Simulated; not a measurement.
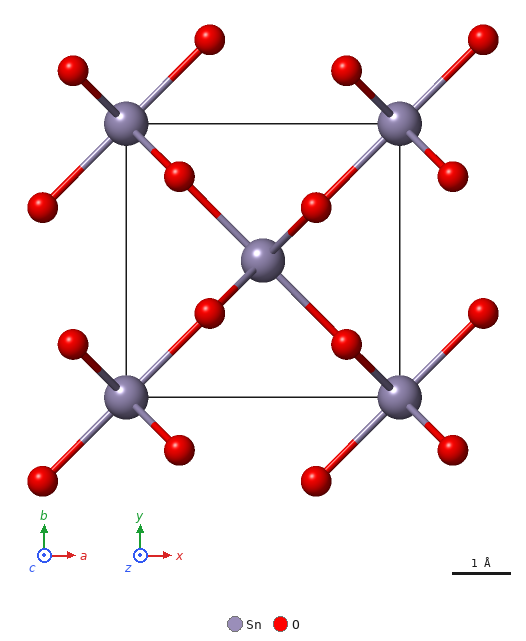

A scan of solid SnO₂ (Pnnm): the cell is strained in shear in the xy plane, with the atoms kept at their fractional coordinates. x, y and z are the Cartesian axes of the input. The picture shows the reference cell. The picture is a ball-and-stick view of the cell of the calculation, seen along the c axis.

Method: DFT LDA, scalar-relativistic, plane waves, PAW. Settings: plane-wave cutoff 420 eV; k-point mesh 6 × 6 × 8; occupations gaussian; smearing width 0.05 eV; no spin polarisation. Energies (free energies at the smearing named) are counted from the relaxed crystal.

Input file:
```yaml
crystal:
  lattice:
    - [4.7212714757, 0.0, 0.0]
    - [0.0, 4.7242464866, 0.0]
    - [0.0, 0.0, 3.1900194031]
  atoms:
    - { symbol: Sn, position: [0.5, 0.5, 0.5] }
    - { symbol: Sn, position: [0.0, 0.0, 0.0] }
    - { symbol: O, position: [0.3055669669, 0.3065721211, 0.0] }
    - { symbol: O, position: [0.8055669669, 0.1934278789, 0.5] }
    - { symbol: O, position: [0.1944330331, 0.8065721211, 0.5] }
    - { symbol: O, position: [0.6944330331, 0.6934278789, 0.0] }
basis:
  ecutwfc: 420
kpoints:
  mp_grid: { grid: [6, 6, 8] }
hamiltonian:
  xc: lda
scf:
  occupations: { method: gaussian, width: 0.05 }
output:
  forces: true
  stress: true
  eigenvalues: true
```

Launched with:
```bash
dft run input.yaml --threads 1 --pin off --max-ram 2560MiB --backend cpu --events-out ev --progress --plain --runs-dir out
```

**Give the energy at each point (the strain: −0.1000, −0.0750, −0.0500, −0.0250, 0.0000, 0.0125, 0.0250, 0.0375, 0.0500, 0.0625, 0.0750, 0.0875, 0.1000).**

```
engineering shear strain  energy change (meV/atom)
                 −0.1000                      77.8
                 −0.0750                      43.5
                 −0.0500                      19.2
                 −0.0250                       4.8
                  0.0000                       0.0
                  0.0125                       1.2
                  0.0250                       4.8
                  0.0375                      10.8
                  0.0500                      19.2
                  0.0625                      30.1
                  0.0750                      43.5
                  0.0875                      59.4
                  0.1000                      77.8
```

Points that are alike by symmetry were computed once.

Of the computed points the lowest is at the strain 0.00, 0.0 meV/atom. At the ends of the scan the energy is 77.8 meV/atom (−0.10) and 77.8 meV/atom (0.10). The curvature at zero strain, (1/V) d²E/dε², is about 210 GPa; it is C₆₆ with clamped ions. The distortion takes the space group from Pnnm to P2/m. At the strain −0.10 the cell of the drawing goes a 4.721 → 4.727 Å, b 4.724 → 4.730 Å, γ 90.0° → 95.7°.

Run times: 9 of the runs behind this (LDA single point; inputs of 6 atoms) needed 20 to 31 s of wall time each (median 23 s), on one thread of Intel Xeon at 2.5 GHz (Skylake/Cascade Lake). The hosts were shared with other jobs. The program was a development build.
